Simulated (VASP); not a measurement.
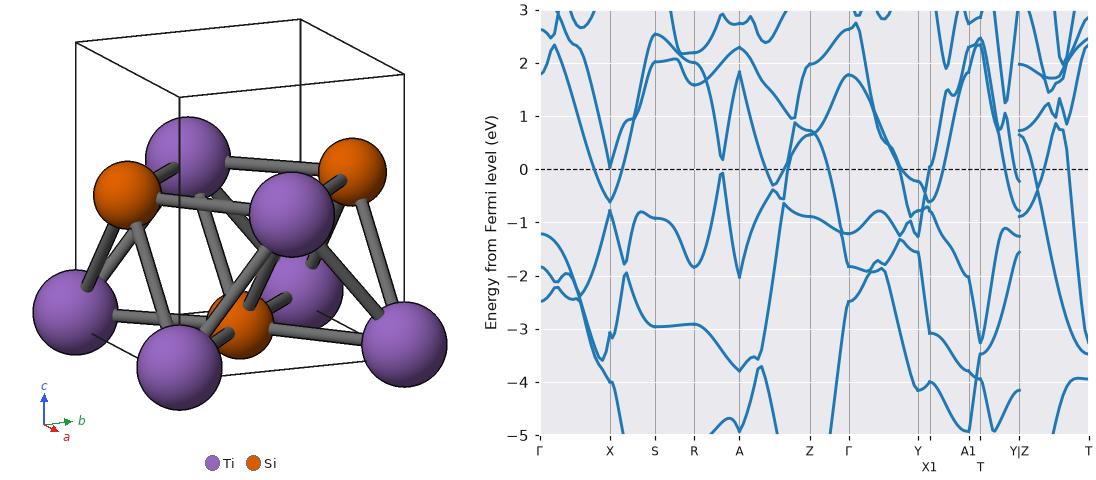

Band structure, beside the structure. Energies are counted from the Fermi level.

This input was run:

INCAR:
```
SYSTEM = TiSi
PREC = Accurate
ENCUT = 520
EDIFF = 1E-7
ISMEAR = -1
SIGMA = 0.05
LREAL = .FALSE.
LASPH = .TRUE.
NELM = 80
ALGO = Normal
ISIF = 2
LWAVE = .FALSE.
LCHARG = .FALSE.
LMAXMIX = 4
METAGGA = R2SCAN
LMIXTAU = .TRUE.
NBANDS = 15
```

KPOINTS:
```
Automatic mesh
0
G
  7 10 10
  0 0 0
```

POSCAR:
```
TiSi
1.0
    3.7989490000      0.0000000000      0.0000000000
    0.0000000000      1.8066970000      2.1394810000
    0.0000000000     -1.8066970000      2.1394810000
Ti Si
1 1
Direct
    0.0000000000      0.0448360000      0.0448360000
    0.5000000000      0.5566640000      0.5566640000
```

KPOINTS_OPT:
```
path GXSRAZGYX1A1TY,ZT
20
line-mode
reciprocal
 0.0000000000  0.0000000000  0.0000000000  G
 0.0000000000  0.4282763720 -0.4282763720  X

 0.0000000000  0.4282763720 -0.4282763720  X
 0.0000000000  0.0000000000 -0.5000000000  S

 0.0000000000  0.0000000000 -0.5000000000  S
-0.5000000000  0.0000000000 -0.5000000000  R

-0.5000000000  0.0000000000 -0.5000000000  R
-0.5000000000  0.4282763720 -0.4282763720  A

-0.5000000000  0.4282763720 -0.4282763720  A
-0.5000000000  0.0000000000  0.0000000000  Z

-0.5000000000  0.0000000000  0.0000000000  Z
 0.0000000000  0.0000000000  0.0000000000  G

 0.0000000000  0.0000000000  0.0000000000  G
 0.0000000000 -0.5000000000 -0.5000000000  Y

 0.0000000000 -0.5000000000 -0.5000000000  Y
 0.0000000000 -0.4282763720 -0.5717236280  X1

 0.0000000000 -0.4282763720 -0.5717236280  X1
-0.5000000000 -0.4282763720 -0.5717236280  A1

-0.5000000000 -0.4282763720 -0.5717236280  A1
-0.5000000000 -0.5000000000 -0.5000000000  T

-0.5000000000 -0.5000000000 -0.5000000000  T
 0.0000000000 -0.5000000000 -0.5000000000  Y

-0.5000000000  0.0000000000  0.0000000000  Z
-0.5000000000 -0.5000000000 -0.5000000000  T
```

System: TiSi, space group Amm2 (No. 38), 2 atoms in the primitive cell.

Computed with VASP 6.6.1: r2SCAN, VASP PAW PBE potentials, release 64 (Ti_sv, Si), no spin polarisation, no spin-orbit coupling, 7×10×10 k mesh, 520 eV cutoff, Fermi-Dirac smearing of 0.05 eV.

### Is there a gap at the Fermi level?

A metal: bands cross the Fermi level along this path.

### Which levels at T lie nearest to the Fermi level?

At T the nearest levels lie 3.26 eV below and 2.33 eV above the Fermi level.

The PAW data sets were made with another functional. The cell comes from a database of computed structures, and whether it is the stable form of this composition wasn't checked. Bands are joined in order of energy, so crossings between the computed points show as kinks or gaps. In reduced coordinates of the cell that was run, X is (0, 0.428, −0.428), S is (0, 0, −0.5), R is (−0.5, 0, −0.5), A is (−0.5, 0.428, −0.428), Z is (−0.5, 0, 0), Y is (0, −0.5, −0.5), X1 is (0, −0.428, −0.572), A1 is (−0.5, −0.428, −0.572) and T is (−0.5, −0.5, −0.5).

The r2SCAN band structure behind this (2 atoms in its input) needed 4.3 min of wall time on one MPI rank of Intel Xeon Platinum 8375C (Ice Lake). Command: `mpirun -np 1 vasp_std > vasp.out`. The host was shared with other jobs, which can slow a run.
